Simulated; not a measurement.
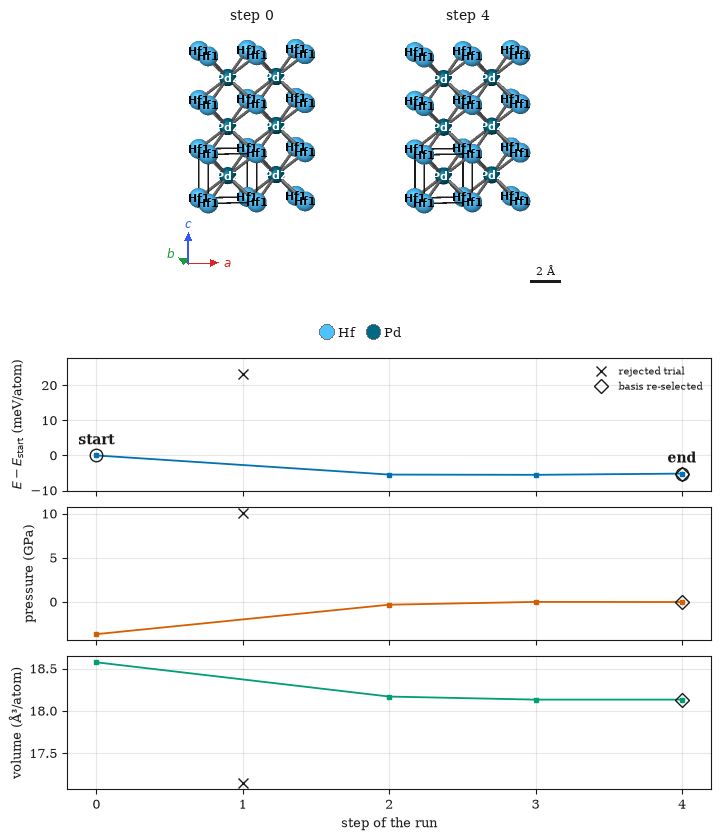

First and last geometry of a relaxation of crystalline HfPd (a generated structure, set up in Pm-3m), with the history of the run. Style: ball-and-stick. Shown: the cell of the calculation, repeated 2 × 1 × 3 with one cell outlined, slightly off an axis.

Case: Pt → Pd on all its sites, cell and atoms relaxed.

Computed with an electronic-structure code, DFT r2SCAN, scalar-relativistic, plane waves, PAW.

The input:
```yaml
crystal:
  lattice:
    - [3.3366548734, 0.0, 0.0]
    - [0.0, 3.3366548734, 0.0]
    - [0.0, 0.0, 3.3366548734]
  atoms:
    - { symbol: Hf, position: [0.0, 0.0, 0.0] }
    - { symbol: Pd, position: [0.5, 0.5, 0.5] }
basis:
  ecutwfc: 500
kpoints:
  mp_grid: { grid: [12, 12, 12] }
hamiltonian:
  xc: r2scan
scf:
  occupations: { method: gaussian, width: 0.1 }
output:
  forces: true
  stress: true
  eigenvalues: true
relax:
  adjacent_minimum: "off"
  f_tol: 0.01
  max_steps: 60
  cell: { stress_tol: 0.1 }
```

Q: Read the history and describe the run.

A: It converged. No atom moves by more than 0.005 Å relative to the cell. Cell: a = b = c 3.337 → 3.310 Å (−0.8 %). Volume −2.4 %. Some distances before and after: Hf1–Hf1 3.337 → 3.310 Å, Hf1–Pd2 2.890 → 2.867 Å. The space group stays Pm-3m (No. 221). After 2 accepted moves (4 points after the start) the energy has fallen by 5.2 meV per atom. All forces vanish by symmetry, so only the cell relaxes. The pressure goes from −3.66 to −0.02 GPa. The line search rejected the trial step at point 1 of the run. The SCF was repeated once at an unchanged geometry on a basis and grid sized afresh for the cell, which shifted the energy by 0.3 meV per atom at most. The run took about 70 core-seconds on a shared host.
